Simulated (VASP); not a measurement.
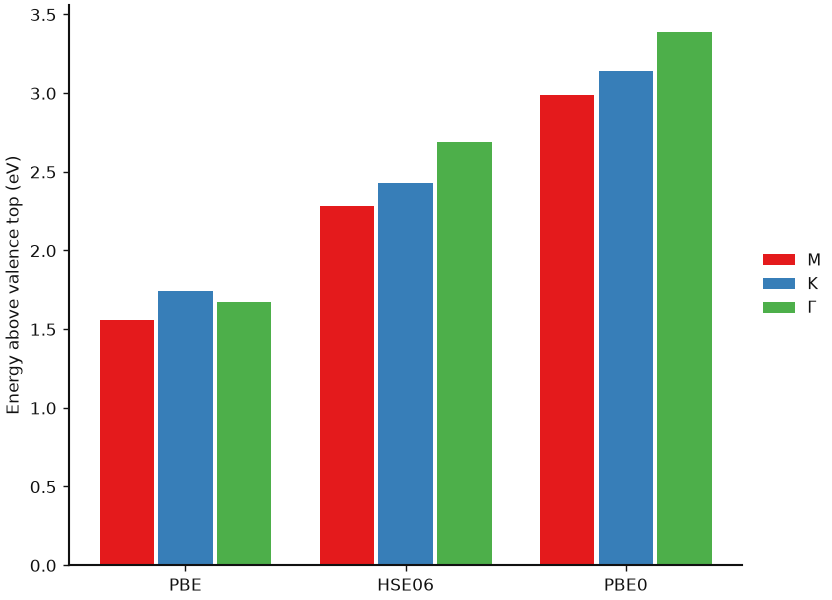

Lowest conduction level at each named k point, counted from the valence-band top at Γ, by several methods on one cell of GaS, space group P6_3/mmc, 8 atoms in the cell; a = 3.588 Å, c = 15.423 Å (hexagonal axes). All runs are without spin-orbit coupling and carry no moments.

| method | program | M (eV) | K (eV) | Γ (eV) |
| --- | --- | --- | --- | --- |
| PBE | VASP | 1.56 | 1.74 | 1.67 |
| HSE06 | VASP | 2.28 | 2.43 | 2.69 |
| PBE0 | VASP | 2.99 | 3.14 | 3.39 |

One method is left out: G0W0@PBE. Predict its row. It was run as: PBE, VASP PAW PBE potentials, release 64 (Ga_d_GW, S_GW), 6×6×1 k mesh, 500 eV cutoff, Gaussian smearing of 0.01 eV (VASP), G0W0 with GW iterations 1, cutoff of the response function 150 eV, frequency points 48 and empty bands 647.

It starts from PBE, whose row gives 1.56 eV at M. G0W0@PBE gives 2.39 eV at M, 2.53 eV at K and 2.81 eV at Γ, which is +0.83 eV from PBE at M.

Does G0W0@PBE shift these levels rigidly from PBE?

The shifts are +0.83 eV at M, +0.79 eV at K and +1.14 eV at Γ: a spread of 0.35 eV on a mean of 0.92 eV, so one shift doesn't describe them. Over all 7 corrected points, named or not, the shifts from that run's own start go from +0.80 to +1.23 eV.

How do the methods rank at M?

From low to high: PBE 1.56, HSE06 2.28, G0W0@PBE 2.39, PBE0 2.99 eV.

Settings. PBE: VASP PAW PBE potentials, release 64 (Ga_d, S), 6×6×1 k mesh, 520 eV cutoff, Gaussian smearing of 0.03 eV (VASP 6.6.1). HSE06: VASP PAW PBE potentials, release 64 (Ga_d, S), 6×6×1 k mesh, 520 eV cutoff, Gaussian smearing of 0.03 eV (VASP). PBE0: VASP PAW PBE potentials, release 64 (Ga_d, S), 6×6×1 k mesh, 520 eV cutoff, Gaussian smearing of 0.03 eV (VASP 6.6.1).

These are four of the 5 methods that were run on this cell. The cell was derived from a database entry in an earlier step, so it needn't be the measured one. HSE06 and PBE0: the PAW data sets were made with another functional. HSE06 and PBE0: the k mesh is thin for exact exchange. LDA, GGA and most meta-GGA functionals understate gaps. G0W0@PBE: bands, screening cutoff and mesh are small and nothing is extrapolated, so the quasiparticle values aren't converged. The GW values are at finite bands, cutoffs and mesh, short of the basis limit.

Timing: 4 timed runs behind this (inputs of 8 atoms) took 39 s to 30 min of wall time each, on 4 MPI ranks of Intel Xeon 6975P-C (Granite Rapids) or Intel Xeon Platinum 8375C (Ice Lake). For example: PBE band structure, 39 s; PBE0 band structure, 28 min; HSE06 band structure, 30 min. Launch command: `mpirun -np 4 vasp_std > vasp.out`. This isn't a like-for-like benchmark. The hosts were shared, so the times are rough.
